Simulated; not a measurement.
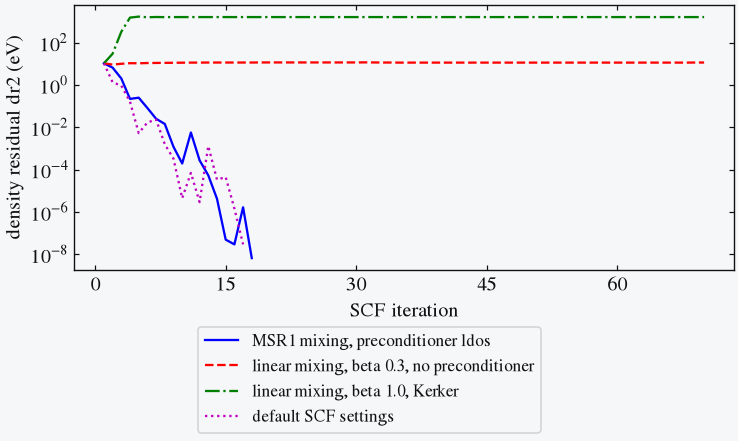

Convergence of one system under several settings.
- system: EuN (Fm-3m, 2 atoms in the cell)
- method: DFT, LDA+U, PAW, plane waves, scalar-relativistic; cutoff 420 eV, 8×8×8 k-mesh, Gaussian smearing of 0.05 eV, collinear spins, U = 3.8 eV on Eu f

### Which runs converged, and in how many iterations?

“default SCF settings” converged in 17 iterations. “MSR1 mixing, preconditioner ldos” converged in 18 iterations. “linear mixing, beta 0.3, no preconditioner” stopped unconverged after 70 (a two-step oscillation of the energy, not drawn). “linear mixing, beta 1.0, Kerker” stopped unconverged after 70 (the residual grew by about 2 orders of magnitude and ended in a two-step oscillation of the energy, not drawn).

The converged runs agree in energy within 1 meV per atom.

Run times: 4 timed runs behind this (inputs of 2 atoms; 2 unconverged or failed) lasted 3.1 to 28 s of wall time each, on 2 threads of Arm Neoverse V1. The hosts were shared, so the times are rough. The program was a development build.
